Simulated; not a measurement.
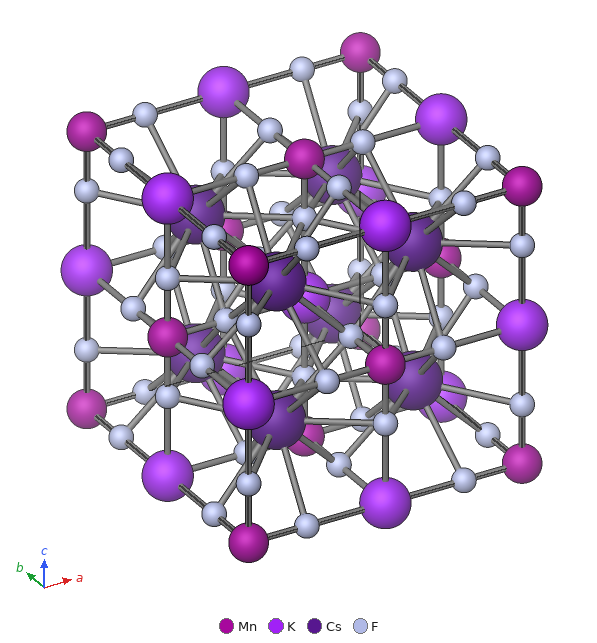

Structure drawing (ball-and-stick), viewed from a general direction. The lines enclose the conventional unit cell; boundary atoms appear with their images.

Size of the cell: a = 9.078 Å, b = 9.078 Å, c = 9.078 Å, α = 90.00°, β = 90.00°, γ = 90.00°.

Contacts drawn as bonds: Cs–F up to 3.91 Å, F–K up to 3.28 Å, F–Mn up to 2.44 Å (cut-off distances).

The composition is Cs₂KMnF₆.

**Which Bravais lattice does it have?**

Face-centred cubic.

**What space-group symmetry does the structure have?**

Fm-3m (No. 225), with Mn on 4a, K on 4b, Cs on 8c and F on 24e.

**To which structure type does it belong?**

Double perovskite (elpasolite, K₂NaAlF₆ type).

**To which atoms is each Cs bonded?**

Twelve F at about 3.2 Å.

Provenance: a structure as deposited in the Crystallography Open Database, scaled to 100.4 % of the listed volume; not relaxed. The program was used for an electronic-structure calculation on it.

The run behind this (10 atoms in its input) took 83 s on 2 threads (processor not recorded). The program was a development build.
